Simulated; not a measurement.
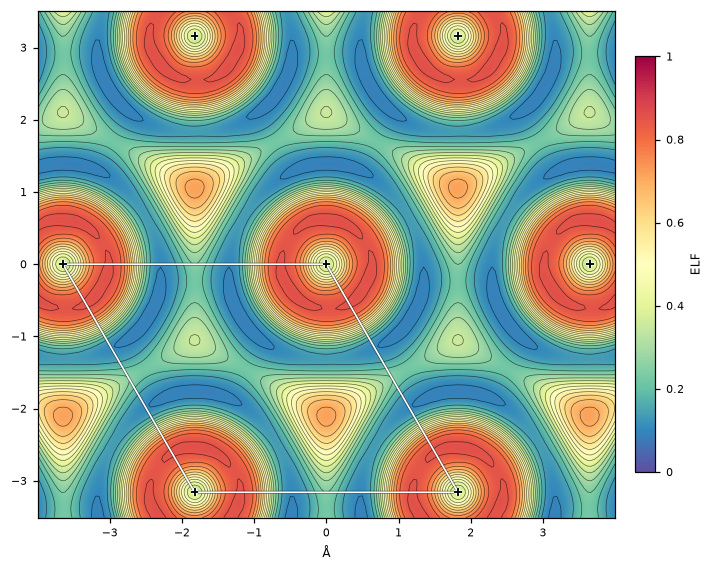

The electron localisation function on a plane through atoms (crosses mark nuclei in the plane).

The calculation used DFT PBE, scalar-relativistic, plane waves, PAW.

Candidates:
A. Cu3N, a = 3.67 Å, b = 3.67 Å, c = 3.67 Å, α = 90.00°, β = 90.00°, γ = 90.00°. Space group Pm-3m; changed on purpose from its base cell (volume × 0.88); computed pressure about 20 GPa in this cell; computed without spin polarisation.
B. Y, a = 3.65 Å, b = 3.65 Å, c = 5.73 Å, α = 90.00°, β = 90.00°, γ = 120.00°. Space group P6₃/mmc.
C. C, a = 2.47 Å, b = 2.47 Å, c = 25.73 Å, α = 90.00°, β = 90.00°, γ = 120.00°. Space group R-3m; a cell that goes back to a database of computed crystals (as listed there, or changed since), not necessarily the ambient phase.

### Which system is this?

Candidate B: Y on the (001) plane of the conventional cell, which holds Y. Y–Y (3.65 Å): the ELF is about 0.25 at the midpoint (no shared electron pair shows on this line).

Wall time of the runs: PBE single point (2 runs, 2 to 4 atoms), 7.7 to 8.9 s each; PBE cell relaxation (4 atoms), 5.5 min. They ran on one thread of Arm Neoverse V2. This isn't a like-for-like benchmark. The hosts were shared, and the program was a development build.
